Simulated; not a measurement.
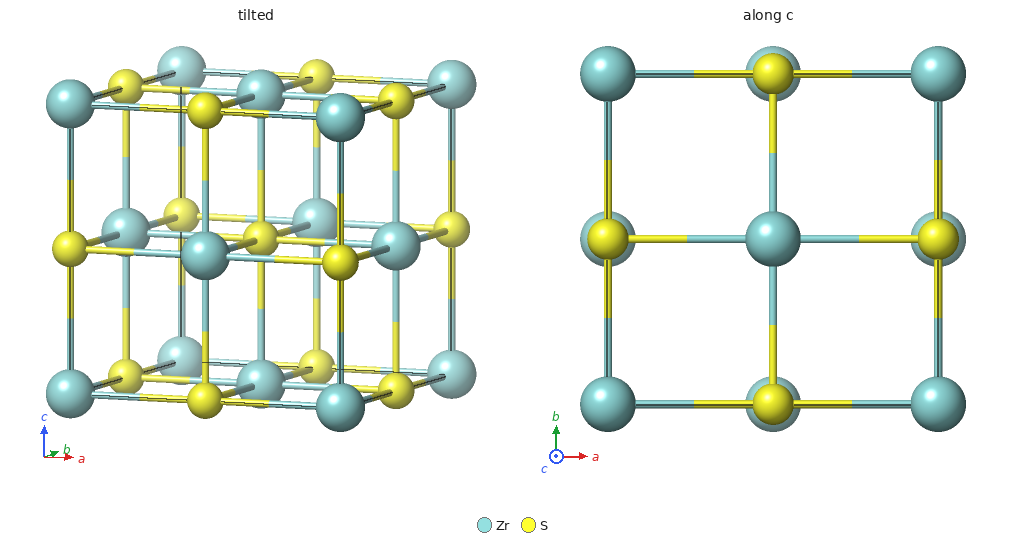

Crystal structure, ball-and-stick style, seen slightly off an axis and along the c axis. Thin lines show the conventional unit cell, with boundary atoms drawn in all their periodic places. Cell: a = 5.22 Å, b = 5.22 Å, c = 5.22 Å, α = 90.00°, β = 90.00°, γ = 90.00°.

The model was built from a structure as deposited in the Crystallography Open Database. Earlier steps of the study may have refined or changed the cell and positions. It went into a calculation with the program.

Question: Give a description of the structure.

Answer: Its composition is ZrS. Its lattice is face-centred cubic, its space group Fm-3m (No. 225). It adopts the structure known as rock salt (NaCl type). In the cell are 4 Zr, 4 S, which makes 4 formula units. Zr is coordinated by six S in an octahedral arrangement at about 2.6 Å. S is linked to six Zr in an octahedral arrangement at about 2.6 Å. Some metal-metal contacts may not be counted. The bonds build a three-dimensional framework.

The calculation: DFT r2SCAN, scalar-relativistic, plane waves, PAW, with a plane-wave cutoff of 500 eV, k-points about 0.15 Å⁻¹ apart, Gaussian smearing of 0.1 eV, no spin polarisation.

Question: What is the electronic character?

Answer: No gap: in this calculation bands cross the Fermi level.

Question: State the Bader charges by element.

Answer: Zr +1.68 e; S -1.68 e.

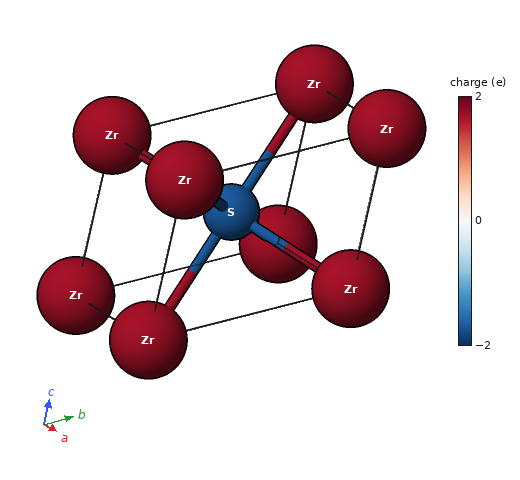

The atoms coloured by those charges. The run's cell of 2 atoms is drawn, so axes and origin can differ from the first picture.

Question: Does the calculation find this structure at rest?

Answer: Yes. All forces vanish to within 0.01 eV/Å. The pressure is 0.0 GPa, close to zero.

A run of the r2SCAN single point behind this (2 atoms in its input) took 25 s of wall time on one thread of Arm Neoverse V2, with a peak memory of 0.42 GiB. Command: `dft run input.yaml --threads 1 --pin off --max-ram 2560MiB --backend cpu --events-out ev --progress --plain --runs-dir out`. The host was shared, and the program was a development build.
